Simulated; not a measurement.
# Run report: SiC, geometry relaxation

The run: geometry relaxation of SiC (F-43m, 2 atoms in the cell). Method and program: DFT PBEsol, scalar-relativistic, plane waves, PAW, no spin polarisation.

The structure derives from an entry of the Crystallography Open Database. Figures and captions count atoms from 1; the log counts them from 0 in places.

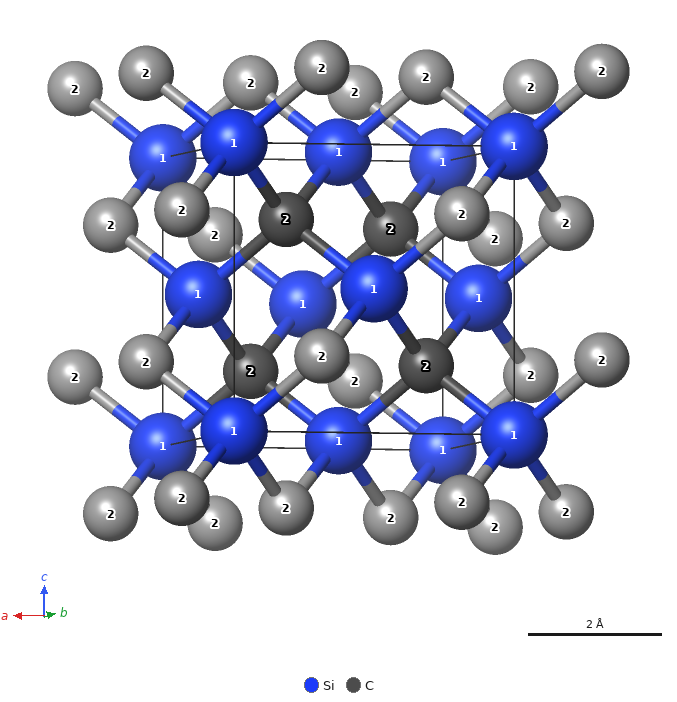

*The input geometry (ball-and-stick view of the cell 4 times as large as that of the calculation, set on its symmetry axes, seen at an oblique angle; neighbours outside the cell are drawn fainter; atoms are numbered from 1 in the order of the input).*

Near neighbours in the crystal (not all of them lie inside the picture): Si has 4 C at 1.89 Å; C has 4 Si at 1.89 Å.

**Summary**

- outcome: converged
- space group (tolerance 0.01 Å): F-43m (216)
- electrons treated: 8
- free energy: −868.7061 eV
- Fermi energy: 10.050 eV
- gap on the k-point mesh: 1.24 eV
- pressure: 0.00 GPa
- final volume: 20.68 Å³
- largest force (length of the vector) at the end: under 0.001 eV/Å
- final cell: a = 3.081 Å, b = 3.081 Å, c = 3.081 Å, α = 60.00°, β = 60.00°, γ = 60.00°
- hardware: 4 threads of Arm Neoverse V2, 24 GiB of memory available, shared host
- wall time: 1.4 s (CPU time 4.4 s)
- peak memory: 0.29 GiB

**Input file**
```yaml
crystal:
  lattice:
    - [0.0, 2.179, 2.179]
    - [2.179, 0.0, 2.179]
    - [2.179, 2.179, 0.0]
  atoms:
    - { symbol: Si, position: [0.0, 0.0, 0.0] }
    - { symbol: C, position: [0.25, 0.25, 0.25] }
basis:
  ecutwfc: 420
kpoints:
  mp_grid: { grid: [10, 10, 10] }
hamiltonian:
  xc: pbesol
scf:
  occupations: { method: gaussian, width: 0.02 }
output:
  forces: true
  stress: true
  eigenvalues: true
  write_density: true
  write_potential: true
  elf: true
  volumetric_format: npy
relax:
  adjacent_minimum: "off"
  f_tol: 0.005
  max_steps: 80
  cell: { stress_tol: 0.05 }
```

Launched with:
```bash
dft run input.yaml --threads 4 --pin off --max-ram 10240MiB --backend cpu --events-out ev --progress --plain --runs-dir out
```

**The program's output**
```
Engine: dft, aarch64-unknown-linux-gnu
Pseudopotentials: kind: paw
Pseudopotential: Si, paw, valence charge 4, recommended cutoff 420 eV (normal), Si.paw
Pseudopotential: C, paw, valence charge 4, recommended cutoff 420 eV (normal), C.paw
Functional definition: PBEsol
  exchange = pbesol_x
  correlation = pbesol_c
Crystal: 2 atoms, lattice volume = 20.692 Å³
Basis set: ecut = 420 eV, 411 PW (Γ), exchange–correlation on 48×48×48 points (8 copies of the dense FFT grid, shifted against one another)
Bands: 8, of which v1, the nominal top of the filled ones, is band 4 counted from 1 (3 counted from 0)
Symmetry: 24 space group operations
Space group: F-43m (ITA 216), of the structure as read, at distance tolerance 2.7e-5 Å
k-points: 47 of 1000 (time reversal used)
Non-local potential: Si, projectors of the file, l = 0: 2, l = 1: 2, l = 2: 2
Non-local potential: C, projectors of the file, l = 0: 2, l = 1: 2, l = 2: 1
PAW form: soft (Blöchl's): semilocal exchange-correlation on the pseudo side does not see the compensation charge
PAW frozen core: Si, regenerated for the run's functional, and the local potential with it (the file was generated under x = pbe(κ = 0.804, μ = 0.2195149727645171), c = pbe(β = 0.06672455060314922))
PAW frozen core: C, regenerated for the run's functional, and the local potential with it (the file was generated under x = pbe(κ = 0.804, μ = 0.2195149727645171), c = pbe(β = 0.06672455060314922))
PAW one-centre angular grid: Si, 110 points (default); XC on 64 Gauss nodes
PAW one-centre angular grid: C, 110 points (default); XC on 64 Gauss nodes
Initial density: superposition of atomic densities (neutral atoms: chi_scale 0, normalization atom), corrected by the library's trained network
Initial wavefunctions: pseudopotential atomic-orbital guess
Functional: x = pbesol(κ = 0.804, μ = 0.12345679012345678), c = pbesol(β = 0.046)
SCF iter   1: F=—  HF=-868.710870 eV  |F-HF|=—  |Δ(HF+E_count)|=         —  Δρ=8.21e-3  dr2=1.69e-2  ethr=1.77e-3  ⟨swp⟩=6.1  Hψ=3151  notcnv=0
preconditioner: auto → none  [insulator: Δε(μ)=1.138 eV  Ē_g=13.946 eV  σ=0.020 eV  W_gap=1.00  n_scr=0 (ndim 8)  ℏωp=23.1 eV  f_vac=0.000  D(μ)=0.00/eV (n_scr^D=0)  ε∞_Penn≈3.7]
SCF iter   2: F=—  HF=-868.706287 eV  |F-HF|=—  |Δ(HF+E_count)|=   4.58e-3  Δρ=2.39e-3  dr2=9.70e-4  ethr=2.11e-4  ⟨swp⟩=2.6  Hψ=1014  notcnv=0
SCF iter   3: F=—  HF=-868.706020 eV  |F-HF|=—  |Δ(HF+E_count)|=   2.67e-4  Δρ=7.35e-4  dr2=7.13e-5  ethr=1.21e-5  ⟨swp⟩=2.5  Hψ=712  notcnv=0
SCF iter   4: F=—  HF=-868.706022 eV  |F-HF|=—  |Δ(HF+E_count)|=   1.50e-6  Δρ=1.02e-4  dr2=9.41e-7  ethr=8.91e-7  ⟨swp⟩=2.0  Hψ=563  notcnv=0
iter 5 did not close the SCF: its close was put off for the readings that it lacked (scf_convergence_deferred on its scf_iter line)
SCF iter   5: F=-868.706023 eV  HF=-868.706023 eV  |F-HF|=3.70e-9  |Δ(HF+E_count)|=   6.59e-7  Δρ=7.22e-6  dr2=8.48e-9  ethr=1.18e-8  ⟨swp⟩=2.1  Hψ=534  notcnv=0
SCF iter   6: F=-868.706023 eV  HF=-868.706023 eV  |F-HF|=1.50e-11  |Δ(HF+E_count)|=   2.34e-9  Δρ=1.90e-6  dr2=4.31e-10  ethr=1.06e-10  ⟨swp⟩=4.9  Hψ=1706  notcnv=0
SCF 1 converged in 6 iterations: F = -868.706023 eV  dr2 = 4.31e-10
  greatest PAW one-centre occupation: 0.643 electrons in one spin orbital (limit 2), on the C atom at site 1 (counted from 0), in its partial waves of l = 0
relax step   1: F+E_penalty+E_count = -868.70602256 eV  Δ(F+E_penalty+E_count) = +0.000e0 eV  max|allowed force component| = 4.071e-16 eV/Å  Δτ_max = 0.0000 Å  P = -0.179 GPa  Ω = 20.692 Å³  (6 SCF iters, dr2 threshold 1.00e-7 eV, accepted)
Crystal: 2 atoms, lattice volume = 20.683 Å³
Initial density: handed on by an earlier stage of this run
Initial wavefunctions: those handed on with the density
iter 1 solved again at ethr=3.76e-8 eV; its pass at ethr=3.10e-3 eV (dr2=3.01e-6 eV) is discarded
SCF iter   1: F=—  HF=-868.706049 eV  |F-HF|=—  |Δ(HF+E_count)|=         —  Δρ=1.08e-4  dr2=2.95e-6  ethr=3.76e-8  ⟨swp⟩=1.0  Hψ=3123  notcnv=0
preconditioner: auto → none  [insulator: Δε(μ)=1.245 eV  Ē_g=13.983 eV  σ=0.020 eV  W_gap=1.00  n_scr=0 (ndim 8)  ℏωp=23.1 eV  f_vac=0.000  D(μ)=0.00/eV (n_scr^D=0)  ε∞_Penn≈3.7]
SCF iter   2: F=—  HF=-868.706046 eV  |F-HF|=—  |Δ(HF+E_count)|=   2.54e-6  Δρ=2.77e-5  dr2=1.34e-7  ethr=3.69e-8  ⟨swp⟩=2.5  Hψ=544  notcnv=0
SCF iter   3: F=-868.706046 eV  HF=-868.706046 eV  |F-HF|=3.61e-9  |Δ(HF+E_count)|=   4.32e-8  Δρ=7.76e-6  dr2=1.09e-8  ethr=9.97e-10  ⟨swp⟩=7.2  Hψ=1693  notcnv=0
SCF 2 converged in 3 iterations: F = -868.706046 eV  dr2 = 1.09e-8
relax step   2: F+E_penalty+E_count = -868.70604615 eV  Δ(F+E_penalty+E_count) = -2.359e-5 eV  max|allowed force component| = 1.110e-16 eV/Å  Δτ_max = 0.0000 Å  P = -0.083 GPa  Ω = 20.683 Å³  energy of the carried Pulay correction = +1.640e-5 eV  (3 SCF iters, dr2 threshold 7.97e-8 eV, accepted)
Crystal: 2 atoms, lattice volume = 20.675 Å³
iter 1 solved again at ethr=3.02e-8 eV; its pass at ethr=3.10e-3 eV (dr2=2.41e-6 eV) is discarded
SCF iter   1: F=—  HF=-868.706065 eV  |F-HF|=—  |Δ(HF+E_count)|=         —  Δρ=9.54e-5  dr2=2.37e-6  ethr=3.02e-8  ⟨swp⟩=1.0  Hψ=3123  notcnv=0
preconditioner: auto → none  [insulator: Δε(μ)=1.244 eV  Ē_g=13.987 eV  σ=0.020 eV  W_gap=1.00  n_scr=0 (ndim 8)  ℏωp=23.1 eV  f_vac=0.000  D(μ)=0.00/eV (n_scr^D=0)  ε∞_Penn≈3.7]
SCF iter   2: F=—  HF=-868.706062 eV  |F-HF|=—  |Δ(HF+E_count)|=   2.33e-6  Δρ=2.63e-5  dr2=1.16e-7  ethr=2.96e-8  ⟨swp⟩=2.5  Hψ=548  notcnv=0
SCF iter   3: F=-868.706062 eV  HF=-868.706062 eV  |F-HF|=3.44e-9  |Δ(HF+E_count)|=   3.55e-8  Δρ=8.29e-6  dr2=1.24e-8  ethr=2.17e-10  ⟨swp⟩=7.1  Hψ=1665  notcnv=0
SCF 3 converged in 3 iterations: F = -868.706062 eV  dr2 = 1.24e-8
relax step   3: F+E_penalty+E_count = -868.70606244 eV  Δ(F+E_penalty+E_count) = -1.629e-5 eV  max|allowed force component| = 5.551e-17 eV/Å  Δτ_max = 0.0000 Å  P = +0.000 GPa  Ω = 20.675 Å³  energy of the carried Pulay correction = +3.072e-5 eV  (3 SCF iters, dr2 threshold 1.73e-8 eV, accepted)
Initial wavefunctions: pseudopotential atomic-orbital guess (no wavefunctions were taken with the density)
iter 1 solved again at ethr=1.03e-7 eV; its pass at ethr=3.10e-3 eV (dr2=8.20e-6 eV) is discarded
SCF iter   1: F=—  HF=-868.706066 eV  |F-HF|=—  |Δ(HF+E_count)|=         —  Δρ=8.44e-6  dr2=1.26e-8  ethr=1.03e-7  ⟨swp⟩=3.0  Hψ=4197  notcnv=0
preconditioner: auto → none  [insulator: Δε(μ)=1.243 eV  Ē_g=13.986 eV  σ=0.020 eV  W_gap=1.00  n_scr=0 (ndim 8)  ℏωp=23.1 eV  f_vac=0.000  D(μ)=0.00/eV (n_scr^D=0)  ε∞_Penn≈3.7]
SCF iter   2: F=—  HF=-868.706062 eV  |F-HF|=—  |Δ(HF+E_count)|=   3.37e-6  Δρ=3.81e-6  dr2=2.25e-9  ethr=1.58e-10  ⟨swp⟩=2.2  Hψ=548  notcnv=0
SCF iter   3: F=-868.706062 eV  HF=-868.706062 eV  |F-HF|=1.02e-11  |Δ(HF+E_count)|=  1.15e-10  Δρ=3.41e-7  dr2=1.22e-11  ethr=1.00e-12  ⟨swp⟩=4.0  Hψ=1690  notcnv=0
SCF 4 converged in 3 iterations: F = -868.706062 eV  dr2 = 1.22e-11
relax step   4: F+E_penalty+E_count = -868.70606244 eV  Δ(F+E_penalty+E_count) = -1.031e-9 eV  max|allowed force component| = 3.701e-17 eV/Å  Δτ_max = 0.0000 Å  P = -0.001 GPa  Ω = 20.675 Å³  stress off target by 1.34e-3 GPa  SCF on the basis re-selected at this cell (its energy is not comparable with the rows above)  (3 SCF iters)
```

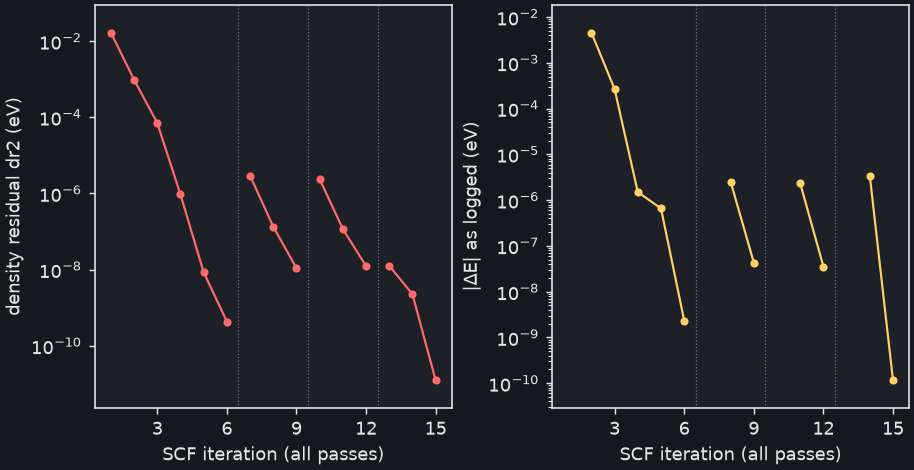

*Convergence of the self-consistent field: density residual dr2 and size of the energy change against the SCF iteration. The dotted lines part the SCF passes of the relaxation: geometry steps, rejected trials and re-solves on a re-selected basis.*

The passes take 6, 3, 3 and 3 iterations.

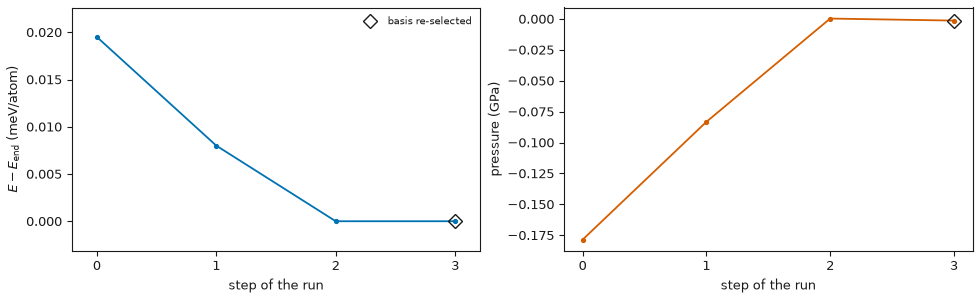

*Progress of the relaxation, step by step (the first geometry is step 0 here and step 1 in the log).*

The atoms keep their places relative to the cell (all moves are under 0.005 Å). The energy falls by next to nothing (0.0 meV per atom) in 2 geometry steps. All forces vanish by symmetry, so only the cell relaxes. Pressure: −0.18 GPa at the start and 0.00 GPa at the end. A last SCF at the same geometry on a re-selected plane-wave basis shifts the energy by next to nothing (0.0 meV per atom).

```
basis re-selected at this cell: Δ(F+E_penalty+E_count) = -1.031e-9 eV, ΔP = -0.002 GPa vs the last step (what re-selecting the basis moved, of the pressure what is left beyond the Pulay correction that the steps carried, after the strain that the cell walked since its last selection, with what the two solves' SCF thresholds leave and, on support functions, any second-order correction that the steps lacked; it is no measure of the basis error at this ecutwfc). This SCF's stress stands 1.34e-3 GPa from its target on what of the cell is left free (relax.cell.stress_tol is 5.00e-2 GPa) and its largest allowed force component is 3.70e-17 eV/Å (relax.f_tol is 5.00e-3 eV/Å): within both
SCF converged after 3 iterations
Free energy (F): -868.706062 eV
Harris-Foulkes:  -868.706062 eV  (|F-HF|=1.02e-11)
Internal energy: -868.706062 eV  (E = F + TS)
E sigma→0 (E₀):  -868.706062 eV
Fermi energy:    10.049856 eV
--- Per-component energies (eV) ---
  E_band       = 28.135670
  E_kinetic    = 135.293808
  E_local      = -103.743365  (includes V_loc(G=0)·N_el)
  E_nonlocal   = 51.990829
  E_hartree    = 31.527735
  E_xc         = -104.623227
  E_vxc        = -109.152240  (∫ρ·V_xc dr)
  E_paw        = -594.344953  (= ΣΔE_a)
  E_vpaw       = -9.308829  (= ΣTr[D̂ρ^β])
  E_aug_tail   = 0.000011  (compensation charges beyond the density's cutoff)
  E_ewald      = -284.859562
  E_core_change = 0.052661  (= ΣΔE_core)
  E_smearing   = -0.000000  (= −TS)
  E_closure    = 0.000000  (closes the sum)
  Σ components = -868.706062   (vs F -868.706062, Δ=0.00e0)
--- Forces (eV/Å), atoms counted from 1 ---
  atom   1  Si     0.00000000     0.00000000    -0.00000000
  atom   2  C      0.00000000     0.00000000     0.00000000
  max |Σ_I F_I| component: 7.40e-17 eV/Å
--- Stress (GPa, compression-positive) ---
       -0.001345      -0.000000      -0.000000
       -0.000000      -0.001345       0.000000
       -0.000000       0.000000      -0.001345
  P = ⅓ Tr σ = -0.0013 GPa (-0.013 kbar)
--- Band table (eV; the first three rows and the last of 47) ---
  k-point 0: bands = ["-5.9991", "9.4284", "9.4284", "9.4284", "15.6049", "16.6765", "16.6765", "16.6765"]
  k-point 1: bands = ["-5.8028", "8.4135", "9.2936", "9.2936", "15.8611", "16.9206", "16.9206", "16.9526"]
  k-point 2: bands = ["-5.2224", "6.2827", "8.9847", "8.9847", "15.5674", "17.2775", "17.2775", "18.1433"]
  k-point 46: bands = ["-0.7134", "2.2686", "4.5749", "4.7977", "14.0248", "17.3955", "19.3862", "20.5409"]
--- Relaxed structure (3 steps of the walk, 3 accepted, 1 SCFs on fresh bases) ---
  F+E_penalty+E_count = -868.70606244 eV   max|allowed force component| = 3.701e-17 eV/Å   (the final SCF, on the basis selected at the relaxed cell)
  cell:  # Å, volume = 20.6755 Å³
    - [-5.477524935362759e-34, 2.178420314986546, 2.178420314986546]
    - [2.178420314986546, 2.9680542091616814e-33, 2.178420314986546]
    - [2.178420314986546, 2.178420314986546, 2.3948248554609275e-33]
  atoms:
    - { symbol: Si, position: [-2.826509163831275e-34, 1.8874083993010145e-34, 3.4157488592228113e-34] }
    - { symbol: C, position: [0.25, 0.25, 0.25] }
```

**Trajectory as extended XYZ (Å, eV, eV/Å), 4 frames, from step=1 to step=4**
```
2
Lattice="0.0000 2.1790 2.1790 2.1790 0.0000 2.1790 2.1790 2.1790 0.0000" Properties=species:S:1:pos:R:3:forces:R:3 step=1 energy=-868.70602 pressure_GPa=-0.18
Si    0.0000    0.0000    0.0000    0.0000   0.0000   0.0000
C     1.0895    1.0895    1.0895    0.0000   0.0000   0.0000
2
Lattice="0.0000 2.1787 2.1787 2.1787 0.0000 2.1787 2.1787 2.1787 0.0000" Properties=species:S:1:pos:R:3:forces:R:3 step=2 energy=-868.70605 pressure_GPa=-0.08
Si    0.0000    0.0000    0.0000    0.0000   0.0000   0.0000
C     1.0893    1.0893    1.0893    0.0000   0.0000   0.0000
2
Lattice="0.0000 2.1784 2.1784 2.1784 0.0000 2.1784 2.1784 2.1784 0.0000" Properties=species:S:1:pos:R:3:forces:R:3 step=3 energy=-868.70606 pressure_GPa=0.00
Si    0.0000    0.0000    0.0000    0.0000   0.0000   0.0000
C     1.0892    1.0892    1.0892    0.0000   0.0000   0.0000
2
Lattice="0.0000 2.1784 2.1784 2.1784 0.0000 2.1784 2.1784 2.1784 0.0000" Properties=species:S:1:pos:R:3:forces:R:3 step=4 energy=-868.70606 pressure_GPa=-0.00
Si    0.0000    0.0000    0.0000    0.0000   0.0000   0.0000
C     1.0892    1.0892    1.0892    0.0000   0.0000   0.0000
```

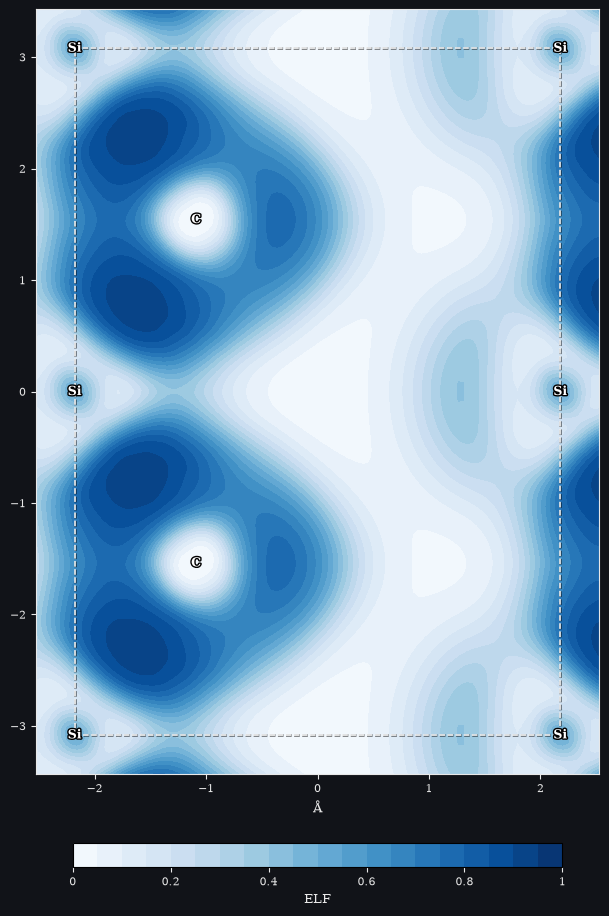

*ELF on the (011) plane of the conventional cell.*

The fields are those of the smooth PAW valence density.

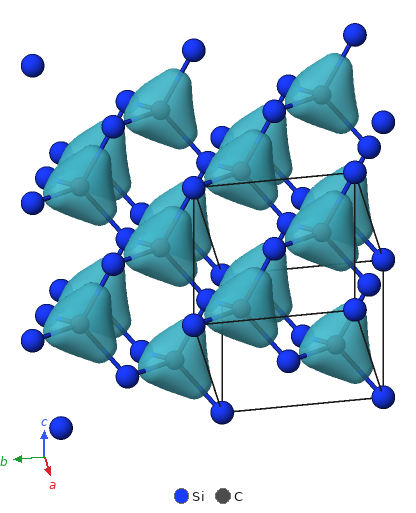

*Isosurface of the valence electron density at 0.6 e/Å³ (cyan), seen at an oblique angle. Sticks mark near contacts. The outline is the cell set on symmetry axes.*

At this value the density breaks into separate islands; it holds about 45 % of the electrons treated as valence. On the grid the lowest density along these lines, outside the cores, is 0.7 e/Å³ (Si–C, 1.89 Å).
